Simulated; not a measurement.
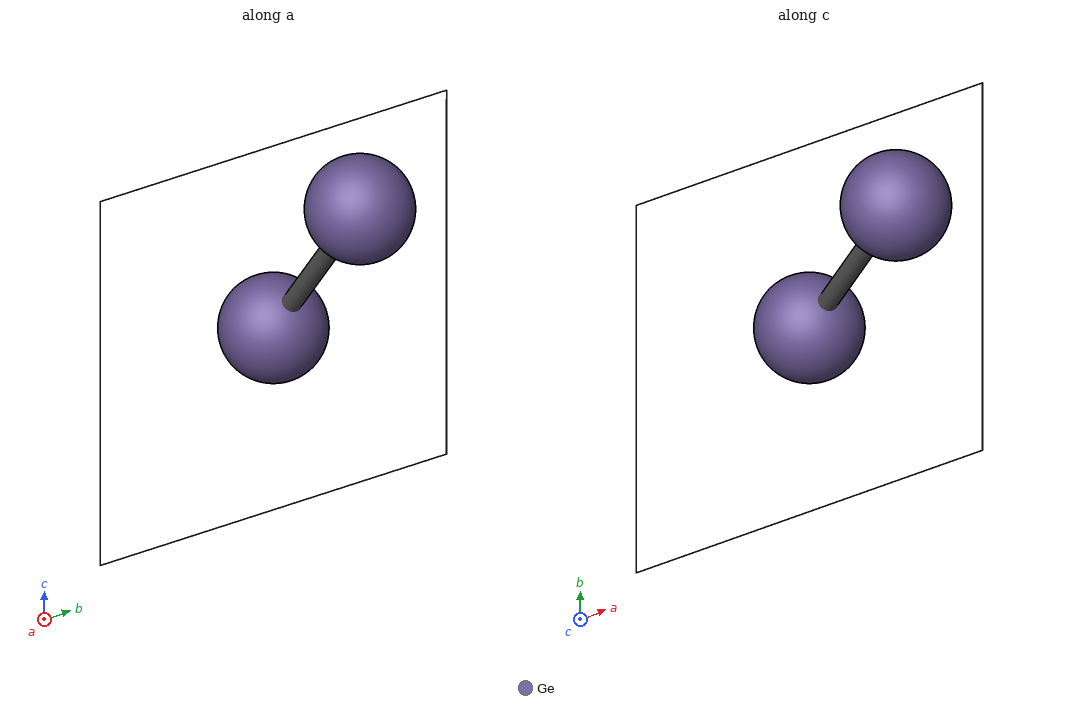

Crystal structure, ball-and-stick style, seen along the a axis and along the c axis. The simulation cell is drawn as a box.

The program read this input:
```yaml
crystal:
  lattice:
    - [0.0, 2.8853454, 2.82877]
    - [2.7721946, 0.0, 2.82877]
    - [2.7721946, 2.8853454, 0.0]
  atoms:
    - { symbol: Ge, position: [0.5, 0.5, 0.5] }
    - { symbol: Ge, position: [0.75, 0.75, 0.75] }
basis:
  ecutwfc: 420
kpoints:
  mp_grid: { grid: [14, 14, 14] }
hamiltonian:
  xc: pbe
scf:
  occupations: { method: gaussian, width: 0.15 }
output:
  forces: true
  stress: true
  eigenvalues: true
```

The calculation used an electronic-structure code, DFT PBE, scalar-relativistic, plane waves, PAW, with plane waves to 420 eV, a 14×14×14 k-point grid, Gaussian smearing of 0.15 eV, no spin polarisation.

### How large a gap does the method give, if there is one?

A semiconductor at this level, with a gap of 0.13 eV on the k-mesh (the true edges may lie between mesh points, so the gap can be somewhat smaller).

### State the hydrostatic pressure.

The computed pressure is 3.7 GPa (compressed: it would expand). The stress isn't hydrostatic: its largest component is 5.1 GPa in size.

Source of the structure: a measured structure from the Crystallography Open Database. The cell was then strained or its atoms displaced on purpose. An electronic-structure calculation with the program was run on it.

The PBE single point behind this (2 atoms in its input) took 29 s of wall time on one thread (processor not recorded). The program was a development build.
